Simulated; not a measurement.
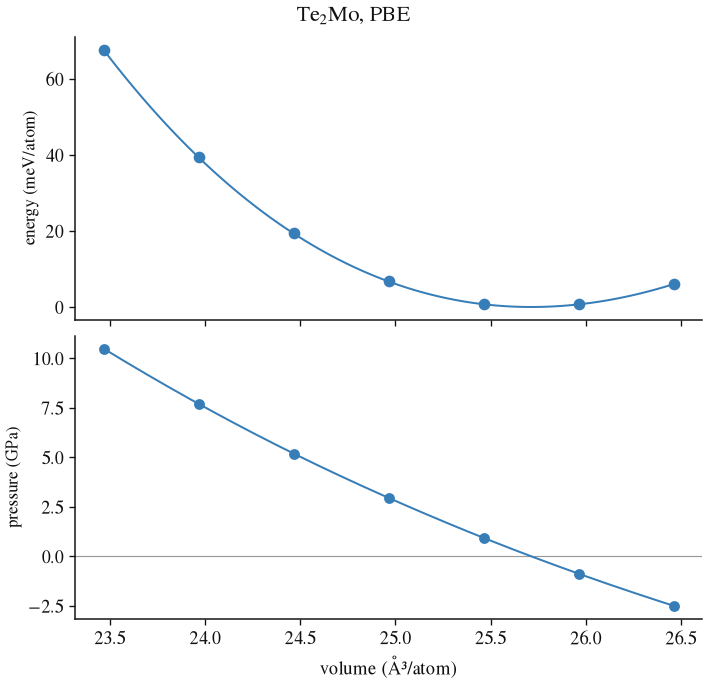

The picture above shows the energy and pressure against volume for Te₂Mo, space group P6_3/mmc (No. 194).

Cell as given: a = 3.518 Å, b = 3.518 Å, c = 13.974 Å, α = 90.00°, β = 90.00°, γ = 120.00°; 6 atoms.

Method: plane-wave DFT, no spin polarisation; energies at scaled volumes of the given cell, shape and fractions fixed, counted from the fit's minimum, third-order Birch-Murnaghan fit. Level: PBE.

```csv
setting,value
k mesh,9×9×2
occupations,Fermi–Dirac
smearing width,0.05 eV
potentials,PseudoDojo standard
wave cutoff,1120 eV
density cutoff,4480 eV
```

Give the fitted equation-of-state parameters.

Answer. A third-order Birch–Murnaghan fit gives V0 = 25.71 Å³/atom, B0 = 93.2 GPa and B′ = 4.5.

How does the pressure vary with volume?

Answer. It falls from 10.49 GPa at volume 23.47 Å³/atom to −2.50 GPa at 26.46 Å³/atom, and changes sign near 25.72 Å³/atom.

Caveats: the atomic fractions, and in a volume scan the shape, are frozen while scaling, which makes layered, chain and framework solids too stiff.

The PBE equation of state behind this (6 atoms in its input) took 2.9 min of wall time on 2 threads of Arm Neoverse V1. The host was shared with other jobs. The program was a development build.
